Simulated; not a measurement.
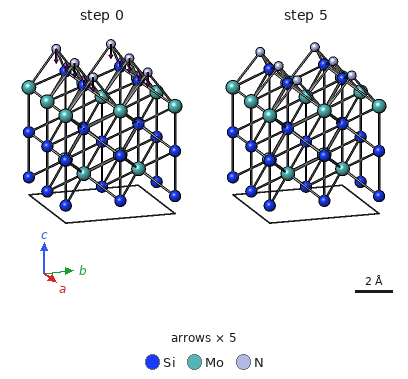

The structure of a slab of composition Si$_{4}$Mo$_{2}$N (cut from the I4/mmm phase) before (left) and after (right) a constrained relaxation, at one scale. The purple arrows give the displacements, magnified 5 times.

A ball-and-stick model of the 2 × 2 repeat of the cell, outlined in the plane, without the vacuum, seen slightly off an axis.

Case: N put at a bridge Si-Si site. The slab is the (0 0 1) face of Si2Mo with N on it. 3 atoms are held fixed.

All numbers below come from DFT PBEsol, scalar-relativistic, plane waves, PAW.

Input
```yaml
crystal:
  lattice:
    - [3.19007017, 0.0, 0.0]
    - [0.0, 3.19007017, 0.0]
    - [0.0, 0.0, 25.4908154018]
  atoms:
    - { symbol: Si, position: [0.0, 0.0, 0.3334534367] }
    - { symbol: Mo, position: [0.5, 0.5, 0.38406232] }
    - { symbol: Si, position: [0.0, 0.0, 0.4346712031] }
    - { symbol: Si, position: [0.5, 0.5, 0.4840219182] }
    - { symbol: Mo, position: [0.0, 0.0, 0.5352171648] }
    - { symbol: Si, position: [0.5, 0.5, 0.5820857042] }
    - { symbol: "N", position: [0.0, 0.5, 0.6166079423] }
basis:
  ecutwfc: 420
kpoints:
  mp_grid: { grid: [9, 9, 1] }
hamiltonian:
  xc: pbesol
scf:
  occupations: { method: gaussian, width: 0.1 }
output:
  forces: true
  eigenvalues: true
  write_density: true
  write_potential: true
  elf: true
  volumetric_format: npy
relax:
  adjacent_minimum: "off"
  f_tol: 0.03
  max_steps: 70
  constraints: [{ sites: [0, 1, 2] }]
efield:
  axis: 3
  dipole_correction: true
  ramp_width: 0.04
```

Run as
```bash
dft run input.yaml --threads 1 --pin off --max-ram 2560MiB --backend cpu --events-out ev --progress --plain --runs-dir out
```

> What changed between the two?

Over 4 accepted moves (5 points after the start) the energy falls by 0.368 eV per cell of the calculation. Largest force component left free by the constraints: 2.8 eV/Å at the start, 0.011 eV/Å at the end. 1 step only repeated the SCF at the same geometry. N7 moves most: 0.18 Å along the normal (−c). By element the largest moves are N 0.18 Å, Si 0.12 Å, Mo 0.01 Å. The lattice vectors keep their values. Some distances before and after: Mo5–N7 2.617 → 2.473 Å, Si6–N7 1.822 → 1.700 Å, Si4–Si6 2.500 → 2.601 Å, Mo5–Si6 2.553 → 2.605 Å. Among the angles between lasting bonds that change: Si6–N7–Si6 122.2° → 139.6°, Mo5–N7–Si6 67.5° → 74.7°, Mo5–N7–Mo5 75.1° → 80.3°.

Limits of the set-up: the cell has an odd number of electrons but was run without spin polarisation; the periodic images lie only 3.2 Å apart, so the values are limited by the cell's size.

Cost: the PBEsol relaxation behind this (7 atoms in its input) took 1.8 min (wall time) on one thread of Intel Xeon Platinum 8488C (Sapphire Rapids), with a peak memory of 0.6 GiB. The host was shared, so the time is rough. The program was a development build.
